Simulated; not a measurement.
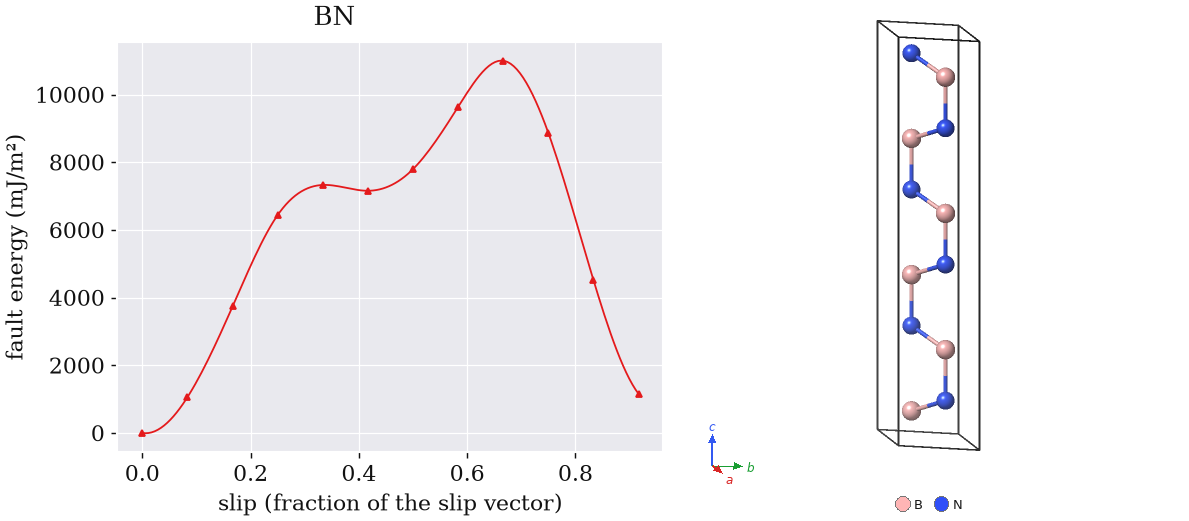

The picture above shows the fault energy against slip for BN, space group P6_3mc (No. 186). The cell is drawn beside the plot.

The given structure:
```
CELL_PARAMETERS angstrom
-2.55458 0.00000 0.00000
-1.27729 -2.21233 0.00000
0.00000 0.00000 12.67354
ATOMIC_POSITIONS crystal
B 0.66667 0.66667 0.22912
B 0.66667 0.66667 0.56245
B 0.66667 0.66667 0.89579
B 0.33333 0.33333 0.06245
B 0.33333 0.33333 0.39579
B 0.33333 0.33333 0.72912
N 0.66667 0.66667 0.10425
N 0.66667 0.66667 0.43758
N 0.66667 0.66667 0.77091
N 0.33333 0.33333 0.93758
N 0.33333 0.33333 0.27091
N 0.33333 0.33333 0.60425
```

Method: rigid slide of a crystal across a plane by tilting cell vector c, one fault a cell, unrelaxed, by plane-wave density functional theory with PAW datasets, free energies less that of the undisturbed cell; scalar-relativistic. Level: PBE, no spin polarisation.

- wave cutoff: 420 eV
- k mesh: 10×10×2
- occupations: Gaussian
- smearing width: 0.05 eV
- k shift: (0, 0, 0) (mesh steps)
- start: relaxed
- height of the cut: 0 (fraction of cell vector c)
- slip vector: (1, 1) (multiples of cell vectors a and b)

### How high is the barrier to slip, and is there a metastable fault?

The highest fault energy among the points, a lower bound to the barrier to rigid slip along this vector, is 11000 mJ/m² at slip 0.667; a local minimum of 7160 mJ/m² at slip 0.417 lies on this line, which needn't make it a metastable fault.

### What does the calculation give for the spacing at cut?

1.58 Å.

Cost: 12 of the runs behind this (PBE single point; inputs of 12 atoms) took 3 to 10 s of wall time each (median 7.7 s), on 2 threads of Intel Xeon Platinum 8259CL (Skylake/Cascade Lake). Launch command: `dft run input.yaml --threads 2 --pin off --max-ram 5120MiB --backend cpu --events-out ev --progress --plain --runs-dir out`. The hosts were shared, so the times are rough. The program was a development build.
